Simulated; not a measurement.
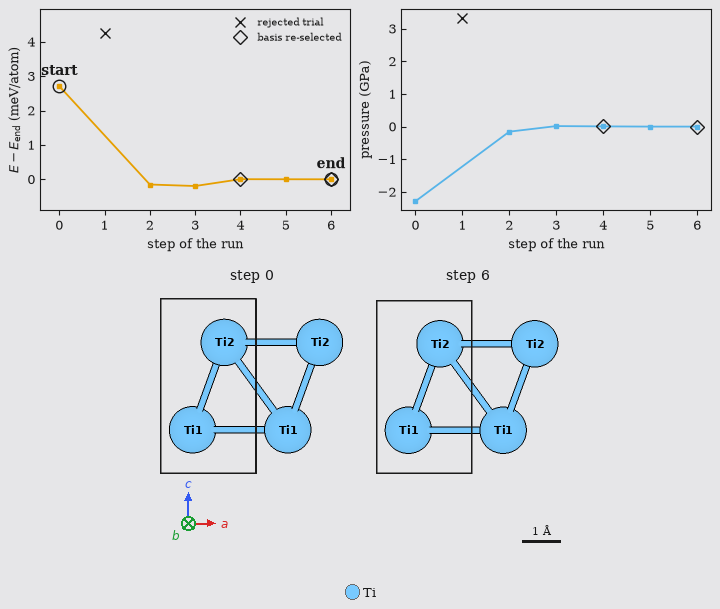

First and last geometry of a relaxation of crystalline Ti (set up in P6_3/mmc), with the history of the run. A ball-and-stick model of the cell of the calculation, repeated 2 × 1 × 1 with one cell outlined, seen along the b axis.

The calculation used an electronic-structure code, DFT r2SCAN, scalar-relativistic, plane waves, PAW. Set-up: plane-wave cutoff 500 eV; k-point mesh 18 × 18 × 10; occupations gaussian; smearing width 0.1 eV; no spin polarisation; cell and atoms relaxed; force threshold 0.005 eV/Å; at most 80 steps.

> Read the history and describe the run.

It converged. The atoms keep their places relative to the cell (all moves are under 0.005 Å). The volume changes by −2.0 %, with a = b 2.950 → 2.936 Å (−0.5 %), c 4.686 → 4.636 Å (−1.1 %). Near-neighbour distances that change, for instance: Ti1–Ti2 2.897 → 2.872 Å, Ti1–Ti1 2.950 → 2.936 Å. The space group stays P6_3/mmc (No. 194). Over 3 accepted moves (6 points after the start) the energy falls by 2.7 meV per atom. All forces vanish by symmetry, so only the cell relaxes. Pressure: −2.29 GPa at the start and 0.00 GPa at the end. The line search rejected the trial step at point 1 of the run, counted from 0. At 2 points the geometry stayed and the basis and grid were re-selected for the new cell (energy shift of 0.2 meV per atom at most each time).

```json
{"step": "0", "E − E(0), meV/atom": "0.00", "pressure, GPa": "-2.29", "volume, Å³/atom": "17.658", "note": ""}
{"step": "1", "E − E(0), meV/atom": "1.54", "pressure, GPa": "3.33", "volume, Å³/atom": "16.843", "note": "rejected"}
{"step": "2", "E − E(0), meV/atom": "-2.86", "pressure, GPa": "-0.16", "volume, Å³/atom": "17.328", "note": ""}
{"step": "3", "E − E(0), meV/atom": "-2.91", "pressure, GPa": "0.02", "volume, Å³/atom": "17.302", "note": ""}
{"step": "4", "E − E(0), meV/atom": "-2.71", "pressure, GPa": "0.01", "volume, Å³/atom": "17.302", "note": "same geometry, new basis"}
{"step": "5", "E − E(0), meV/atom": "-2.71", "pressure, GPa": "0.00", "volume, Å³/atom": "17.303", "note": ""}
{"step": "6", "E − E(0), meV/atom": "-2.71", "pressure, GPa": "0.00", "volume, Å³/atom": "17.303", "note": "same geometry, new basis"}
```

Time and hardware: a run of the r2SCAN cell relaxation behind this (2 atoms in its input) took 23 s of wall time on 2 threads of Intel Xeon 6975P-C (Granite Rapids), with a peak memory of 0.59 GiB. Command: `dft run input.yaml --threads 2 --pin off --max-ram 5120MiB --backend cpu --events-out ev --progress --plain --runs-dir out`. The host was shared, so the time is rough. The program was a development build.
